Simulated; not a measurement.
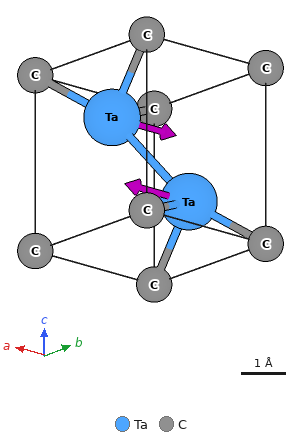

Normal modes of crystalline Ta$_{2}$C relaxed at 3 GPa, space group P-3m1 (No. 164), at the zone centre. The optical levels lie at 132 (×2), 224, 664, 682 (×2) cm⁻¹. One mode is drawn. The purple arrows are the displacements of the atoms (eigenvector over the root of the mass), of arbitrary overall length and sign. Style: ball-and-stick. Shown: the cell of the calculation, from a free direction.

The calculation used an electronic-structure code, DFT LDA, scalar-relativistic, plane waves, PAW. Settings: plane-wave cutoff 420 eV; k-point mesh 18 × 18 × 10; occupations fermi dirac; smearing width 0.15 eV; target pressure 3 GPa; no spin polarisation.

The frequencies depend somewhat on the k-mesh and the smearing.

Which of these frequencies is the drawn mode's?

The level at 132 cm⁻¹. This is the E_g mode (doubly degenerate; one member of the set is drawn), the lowest optical level, Raman-active by symmetry. The C atoms stay at rest; all motion is along a; atoms of one kind move against one another, with no net shift of their sublattice.

Cost: the LDA phonon run behind this took 5.2 min (wall time) on one thread of Arm Neoverse V1, with a peak memory of 1.9 GiB. Command: `dft run input.yaml --threads 1 --pin off --max-ram 3072MiB --backend cpu --events-out ev --progress --plain --runs-dir out`. The host was shared, and the program was a development build.
